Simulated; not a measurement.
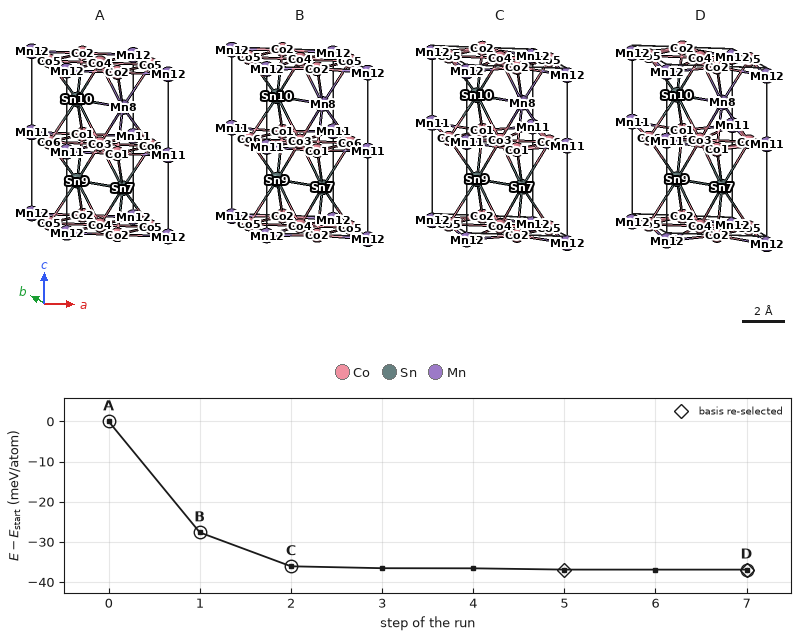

Frames of a relaxation of solid MnCo2Sn (set up in P-6m2), marked on the history of the run. The picture is a ball-and-stick view of the cell of the calculation, seen slightly off an axis.

Case: 3 of 6 Sn sites taken by Mn, cell and atoms relaxed.

Method: DFT PBEsol, scalar-relativistic, plane waves, PAW. (plane-wave cutoff 420 eV; k-point mesh 12 × 12 × 6; occupations gaussian; smearing width 0.1 eV; collinear spin; cell and atoms relaxed; force threshold 0.015 eV/Å; at most 60 steps)

Q: Describe the path.

A: The largest moves relative to the cell, 0.39 Å, are those of Mn11 and Mn12. Mn12 goes along −c. Largest moves by element: Mn 0.39 Å, Co 0.05 Å. Sn stays in place. The drawn cell changes as follows: a = b 5.017 → 4.952 Å (−1.3 %), c 8.057 → 8.367 Å (+3.9 %); the volume changes by +1.2 %. Among the contacts that change: Co1–Sn9 2.481 → 2.588 Å, Co1–Co3 2.508 → 2.421 Å, Co1–Sn7 2.481 → 2.553 Å, Mn8–Sn10 2.896 → 2.859 Å. Among the angles between lasting bonds that change: Co2–Mn12–Co2 180.0° → 164.0°, Co2–Mn12–Co5 60.0° → 57.9°. The space group stays P-6m2 (No. 187). The energy falls by 36.9 meV per atom in 5 accepted moves (7 points after the start). The largest force component goes from 0.63 to 0.0022 eV/Å. Pressure: 3.98 GPa at the start and 0.02 GPa at the end. At 2 points the geometry stayed and the basis and grid were re-selected for the new cell (energy shift of 0.3 meV per atom at most each time). The program noted that the starting moments weren't kept. The run may lie on a higher electronic state than the lowest, so the end point isn't shown to be the ground-state structure. The run took 21 min on 2 threads of Oxide Virtual Turin-like Processor (Zen 5) (shared host), peak memory 2.4 GiB. Energy changes below include the shifts from bases selected anew. From step 0 to 1: Mn atoms move most (0.13 Å), volume +2.0 %, energy −27.6 meV per atom. From step 1 to 2: Mn atoms move most (0.20 Å), volume −0.4 %, energy −8.4 meV per atom. From step 2 to 7: Mn atoms move most (0.06 Å), volume −0.4 %, energy −0.8 meV per atom.

| step | E − E(0), meV/atom | largest force component, eV/Å | pressure, GPa | volume, Å³/atom | note |
| --- | --- | --- | --- | --- | --- |
| 0 | 0.00 | 0.6298 | 3.98 | 14.632 |  |
| 1 | -27.63 | 0.3608 | -0.07 | 14.918 |  |
| 2 | -36.06 | 0.0612 | -0.28 | 14.864 |  |
| 3 | -36.53 | 0.0237 | 0.00 | 14.805 |  |
| 4 | -36.56 | 0.0013 | 0.02 | 14.808 |  |
| 5 | -36.88 | 0.0015 | 0.05 | 14.808 | same geometry, new basis |
| 6 | -36.88 | 0.0022 | 0.02 | 14.810 |  |
| 7 | -36.89 | 0.0022 | 0.02 | 14.810 | same geometry, new basis |
